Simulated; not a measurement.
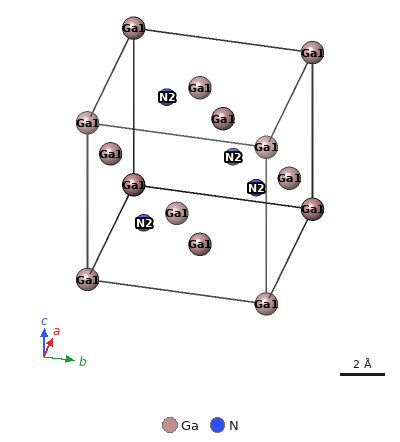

Figure 1. The input geometry of run A (ball-and-stick view of the cell 4 times as large as that of the calculation, set on its symmetry axes, seen at an oblique angle; atoms are numbered from 1 in the order of the input).

# Mending a single-point calculation on GaN

System: GaN (F-43m, 2 atoms in the cell).
Method of run A: DFT, PBEsol, plane waves, PAW, no spin polarisation.

The structure derives from a Materials Project entry. Some settings of this run were made unusual or wrong on purpose. Text and figures count atoms from 1; the logs count them from 0 in places.

### Input file, run A
```yaml
crystal:
  lattice:
    - [0.0, 4.25021146, 4.25021146]
    - [4.25021146, 0.0, 4.25021146]
    - [4.25021146, 4.25021146, 0.0]
  atoms:
    - { symbol: Ga, position: [0.0, 0.0, 0.0] }
    - { symbol: "N", position: [0.75, 0.75, 0.75] }
basis:
  ecutwfc: 420
kpoints:
  mp_grid: { grid: [10, 10, 10] }
hamiltonian:
  xc: pbesol
scf:
  occupations: { method: gaussian, width: 0.02 }
  max_iter: 80
output:
  forces: true
  eigenvalues: true
  stress: true
```

Launched with:
```bash
dft run input.yaml --threads 1 --pin off --max-ram 2560MiB --backend cpu --events-out ev --progress --plain --runs-dir out
```

Hardware: 1 thread of Intel Xeon @ 2.70GHz, 189 GiB of memory available, shared host.

### Output, shortened to warnings, some set-up lines, iterations and results (run A)
```
Basis set: ecut = 420 eV, 2975 PW (Γ), exchange–correlation on 90×90×90 points (8 copies of the dense FFT grid, shifted against one another)
Symmetry: 24 space group operations
k-points: 47 of 1000 (time reversal used)
Initial density: superposition of atomic densities (neutral atoms: chi_scale 0, normalization atom), corrected by the library's trained network
[...]
SCF iter   1: F=—  HF=-4113.262938 eV  |F-HF|=—  |Δ(HF+E_count)|=         —  Δρ=2.45e-3  dr2=2.04e-2  ethr=1.77e-3  ⟨swp⟩=6.7  Hψ=3515  notcnv=0
SCF iter   2: F=—  HF=-4113.266340 eV  |F-HF|=—  |Δ(HF+E_count)|=   3.40e-3  Δρ=2.00e-3  dr2=6.04e-3  ethr=1.13e-4  ⟨swp⟩=3.0  Hψ=1723  notcnv=0
SCF iter   3: F=—  HF=-4113.264865 eV  |F-HF|=—  |Δ(HF+E_count)|=   1.47e-3  Δρ=9.75e-4  dr2=1.20e-3  ethr=3.35e-5  ⟨swp⟩=3.0  Hψ=1328  notcnv=0
SCF iter   4: F=—  HF=-4113.263913 eV  |F-HF|=—  |Δ(HF+E_count)|=   9.52e-4  Δρ=2.46e-4  dr2=1.70e-4  ethr=6.65e-6  ⟨swp⟩=2.0  Hψ=1188  notcnv=0
SCF iter   5: F=—  HF=-4113.263923 eV  |F-HF|=—  |Δ(HF+E_count)|=   9.79e-6  Δρ=8.77e-5  dr2=2.29e-5  ethr=9.47e-7  ⟨swp⟩=2.0  Hψ=971  notcnv=0
SCF iter   6: F=—  HF=-4113.263939 eV  |F-HF|=—  |Δ(HF+E_count)|=   1.60e-5  Δρ=1.40e-5  dr2=5.83e-7  ethr=1.27e-7  ⟨swp⟩=3.0  Hψ=1046  notcnv=0
SCF iter   7: F=-4113.263939 eV  HF=-4113.263939 eV  |F-HF|=1.44e-8  |Δ(HF+E_count)|=   2.58e-8  Δρ=3.05e-6  dr2=2.28e-8  ethr=5.56e-10  ⟨swp⟩=5.3  Hψ=2629  notcnv=0
SCF 1 converged in 7 iterations: F = -4113.263939 eV  dr2 = 2.28e-8
SCF converged after 7 iterations
Free energy (F): -4113.263939 eV
Harris-Foulkes:  -4113.263939 eV  (|F-HF|=1.44e-8)
Internal energy: -4113.262410 eV  (E = F + TS)
E sigma→0 (E₀):  -4113.263175 eV
Entropy (-TS):   -0.001529 eV (-0.764 meV/atom)
Fermi energy:    -2.422820 eV
--- Per-component energies (eV) ---
  E_band       = -231.859312
  E_kinetic    = 226.492109
  E_local      = -3181.097592  (includes V_loc(G=0)·N_el)
  E_nonlocal   = 468.478989
  E_hartree    = 1396.238870
  E_xc         = -119.396434
  E_vxc        = -121.774905  (∫ρ·V_xc dr)
  E_paw        = -2063.196997  (= ΣΔE_a)
  E_vpaw       = -416.436590  (= ΣTr[D̂ρ^β])
  E_aug_tail   = -0.000043  (compensation charges beyond the density's cutoff)
  E_ewald      = -841.672389
  E_core_change = 0.891077  (= ΣΔE_core)
  E_smearing   = -0.001529  (= −TS)
  E_closure    = -0.000000  (closes the sum)
  Σ components = -4113.263939   (vs F -4113.263939, Δ=0.00e0)
--- Forces (eV/Å), atoms counted from 1 ---
  atom   1  Ga     0.00000000    -0.00000000    -0.00000000
  atom   2  N     -0.00000000     0.00000000    -0.00000000
  max |Σ_I F_I| component: 6.25e-17 eV/Å
--- Stress (GPa, compression-positive) ---
       -2.843104      -0.000000      -0.000000
        0.000000      -2.843104       0.000000
       -0.000000       0.000000      -2.843104
  P = ⅓ Tr σ = -2.8431 GPa (-28.431 kbar)
```

### What went wrong, and how is the input to be mended?

A setting was made wrong on purpose: a lattice typed in bohr (`crystal.lattice`). Numbers in bohr are read as ångström, so the cell is 1.89 times too large and the atoms hardly bond. The program still converged; that alone doesn't make its numbers results for the intended system.

A run of the same system that converges differs from this input as follows (lines with − go, lines with + come):
```diff
-    - [0.0, 4.25021146, 4.25021146]
-    - [4.25021146, 0.0, 4.25021146]
-    - [4.25021146, 4.25021146, 0.0]
+    - [0.0, 2.2491150748, 2.2491150748]
+    - [2.2491150748, 0.0, 2.2491150748]
+    - [2.2491150748, 2.2491150748, 0.0]
+  band_path: { path: [VBM, CBM], npoints: 2 }
-  max_iter: 80
```

### Output, shortened to warnings, some set-up lines, iterations and results (run B)
```
Basis set: ecut = 420 eV, 459 PW (Γ), exchange–correlation on 48×48×48 points (8 copies of the dense FFT grid, shifted against one another)
Symmetry: 24 space group operations
k-points: 47 of 1000 (time reversal used)
Initial density: superposition of atomic densities (neutral atoms: chi_scale 0, normalization atom), corrected by the library's trained network
[...]
SCF iter   1: F=—  HF=-4122.844520 eV  |F-HF|=—  |Δ(HF+E_count)|=         —  Δρ=1.22e-2  dr2=3.32e-2  ethr=1.77e-3  ⟨swp⟩=5.1  Hψ=3287  notcnv=0
SCF iter   2: F=—  HF=-4122.836175 eV  |F-HF|=—  |Δ(HF+E_count)|=   8.34e-3  Δρ=4.07e-3  dr2=4.27e-3  ethr=1.85e-4  ⟨swp⟩=2.0  Hψ=1171  notcnv=0
SCF iter   3: F=—  HF=-4122.835109 eV  |F-HF|=—  |Δ(HF+E_count)|=   1.07e-3  Δρ=1.03e-3  dr2=1.00e-4  ethr=2.37e-5  ⟨swp⟩=2.5  Hψ=1092  notcnv=0
SCF iter   4: F=—  HF=-4122.835023 eV  |F-HF|=—  |Δ(HF+E_count)|=   8.57e-5  Δρ=3.23e-4  dr2=7.91e-6  ethr=5.57e-7  ⟨swp⟩=2.1  Hψ=977  notcnv=0
SCF iter   5: F=—  HF=-4122.835025 eV  |F-HF|=—  |Δ(HF+E_count)|=   2.29e-6  Δρ=2.71e-5  dr2=1.16e-7  ethr=4.39e-8  ⟨swp⟩=2.0  Hψ=993  notcnv=0
SCF iter   6: F=-4122.835025 eV  HF=-4122.835025 eV  |F-HF|=4.97e-10  |Δ(HF+E_count)|=   2.03e-8  Δρ=3.78e-6  dr2=1.28e-9  ethr=5.56e-10  ⟨swp⟩=4.3  Hψ=2000  notcnv=0
SCF 1 converged in 6 iterations: F = -4122.835025 eV  dr2 = 1.28e-9
NSCF: frozen V_eff on 16 k-points
NSCF: frozen V_eff on 16 k-points
NSCF: frozen V_eff on 10 k-points
NSCF: frozen V_eff on 2 k-points
NSCF: frozen V_eff on 2 k-points
NSCF: frozen V_eff on 2 k-points
NSCF: frozen V_eff on 2 k-points
NSCF: frozen V_eff on 2 k-points
NSCF: frozen V_eff on 2 k-points
NSCF: frozen V_eff on 3 k-points
SCF converged after 6 iterations
Free energy (F): -4122.835025 eV
Harris-Foulkes:  -4122.835025 eV  (|F-HF|=4.97e-10)
Internal energy: -4122.835025 eV  (E = F + TS)
E sigma→0 (E₀):  -4122.835025 eV
Fermi energy:    10.449670 eV
--- Per-component energies (eV) ---
  E_band       = -6.797129
  E_kinetic    = 246.672847
  E_local      = -1945.354947  (includes V_loc(G=0)·N_el)
  E_nonlocal   = 475.427655
  E_hartree    = 893.640763
  E_xc         = -127.706823
  E_vxc        = -133.880387  (∫ρ·V_xc dr)
  E_paw        = -2075.875435  (= ΣΔE_a)
  E_vpaw       = -436.944236  (= ΣTr[D̂ρ^β])
  E_aug_tail   = 0.000120  (compensation charges beyond the density's cutoff)
  E_ewald      = -1590.530282
  E_core_change = 0.891077  (= ΣΔE_core)
  E_smearing   = -0.000000  (= −TS)
  E_closure    = -0.000000  (closes the sum)
  Σ components = -4122.835025   (vs F -4122.835025, Δ=0.00e0)
--- Forces (eV/Å), atoms counted from 1 ---
  atom   1  Ga    -0.00000000     0.00000000    -0.00000000
  atom   2  N      0.00000000    -0.00000000     0.00000000
  max |Σ_I F_I| component: 5.55e-17 eV/Å
--- Stress (GPa, compression-positive) ---
       -0.019925      -0.000000      -0.000000
        0.000000      -0.019925       0.000000
       -0.000000       0.000000      -0.019925
  P = ⅓ Tr σ = -0.0199 GPa (-0.199 kbar)
```

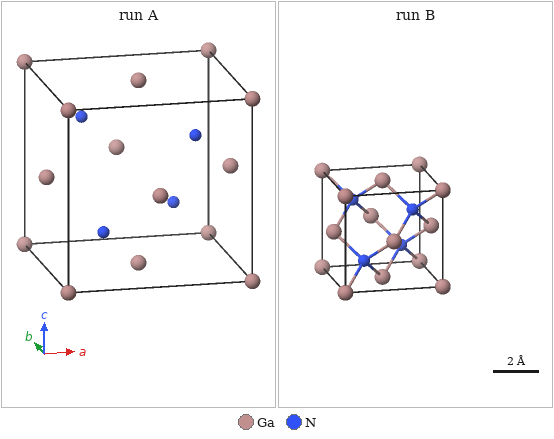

Figure 2. The two input geometries at one scale (ball-and-stick view of the cell 4 times as large as that of the calculation, set on its symmetry axes, seen slightly off an axis). No atom moves by more than 0.005 Å relative to the cell. The volume changes by −85.2 %, with a = b = c 8.500 → 4.498 Å (−47.1 %). Among the contacts that change: Ga–N 3.681 → 1.948 Å.

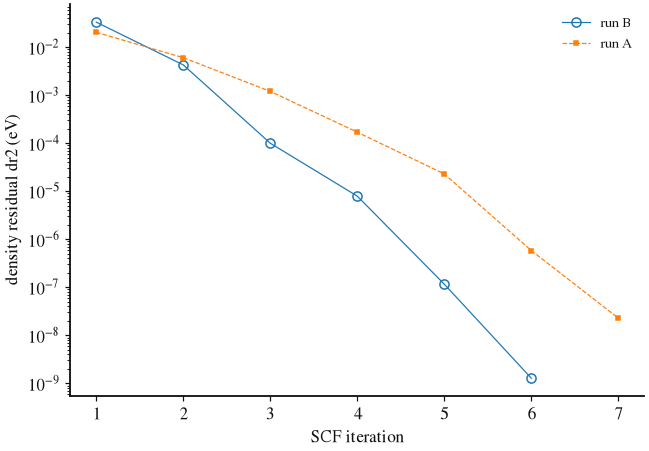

Figure 3. Convergence of the two runs: density residual dr2 against the SCF iteration. Run B takes 6 iterations in all, and run A takes 7.

### The two runs side by side

| quantity | run A | run B |
| --- | --- | --- |
| outcome | converged | converged |
| free energy per atom (eV) | −2056.6320 | −2061.4175 |
| energy per atom, smearing taken to zero (eV) | −2056.6316 | −2061.4175 |
| gap on the mesh (eV) | 0.00 | 1.70 |
| pressure (GPa) | −2.84 | −0.02 |
| volume per atom (Å³) | 76.78 | 11.38 |
| largest force (eV/Å) | 0.000 | 0.000 |
| SCF iterations | 7 | 6 |
| irreducible k-points | 47 | 47 |
| plane waves at Γ | 2975 | 459 |
| wall time (shared host) | 6.4 s | 3.4 s |

With the same functional and potentials, run B lies 4785.5 meV per atom lower. A gap of 1.70 eV opens on the mesh, where run A has none. The pressure goes from −2.84 to −0.02 GPa. The volume per atom goes from 76.78 to 11.38 Å³. The SCF takes 6 iterations against 7. The plane waves at Γ go from 2975 to 459. On the same kind of shared host run B took about 0.52 times as long.
